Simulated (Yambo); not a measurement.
System: BN, space group Fmm2 (No. 42), 2 atoms in the primitive cell; a = 4.11 Å, b = 2.50 Å, c = 3.71 Å, α = 80.29°, β = 36.85°, γ = 62.86°. Starting point: PBEsol, PseudoDojo 0.4.1 SR PBEsol standard, no spin polarisation, no spin-orbit coupling, 6×6×6 k mesh, 1143 eV cutoff, fixed occupations (Yambo 5.3.0). Many-body step: HF with cutoff of exchange and Vxc 84 Ry.

In PBEsol the smallest gap over these k points is 3.76 eV, with direct gaps of 4.86 eV at (−0.50, 0.33, −0.17), 5.24 eV at T and 6.09 eV at Γ.

What does HF give?

Answer. Over the k points that were corrected, the smallest gap goes from 3.76 eV in PBEsol ((−0.50, 0.33, −0.17) to T) to 11.57 eV in HF ((−0.50, 0.33, −0.17) to T), a change of +7.81 eV (+207 %). Counted from the valence top, the lowest empty level moves by +8.64 eV at (−0.50, 0.33, −0.17), +7.81 eV at T and +7.25 eV at Γ; over the 4 points that were corrected the shifts run from +7.25 to +8.64 eV: a spread of 1.39 eV on a mean of 8.01 eV, so one scissor shift doesn't describe this level. Only two empty levels a point were corrected, so a higher one could drop under them. The top filled level also moves against the valence top, by −1.23 eV at Γ.

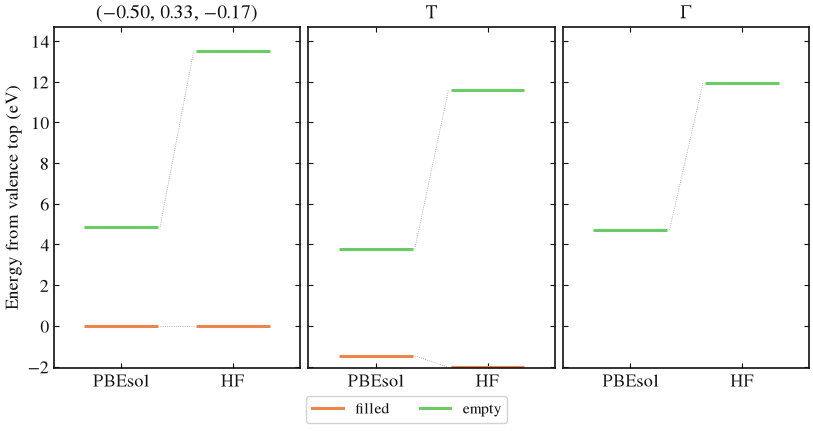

Levels at (−0.50, 0.33, −0.17), T and Γ in PBEsol and in HF, each set counted from its own valence top. Only the states that were corrected are drawn, so degenerate partners can be missing. In reduced coordinates of the cell that was run, T is (−1, −0.5, −0.5).

| k point | PBEsol direct gap (eV) | HF direct gap (eV) |
| --- | --- | --- |
| (−0.50, 0.33, −0.17) | 4.86 | 13.50 |
| T | 5.24 | 13.61 |
| Γ | 6.09 | 14.57 |

Hartree-Fock has no screening and overstates gaps by far. The k mesh is coarse (spacing up to 0.51 Å⁻¹), so the values aren't converged. The usual form of BN is layered hexagonal.

Timing: the Yambo run behind this (2 atoms in its input) took 4.4 s of wall time on one thread of AMD EPYC 7R43 (Zen 3). The host was shared, so the time is rough. The ground-state run before it isn't counted.
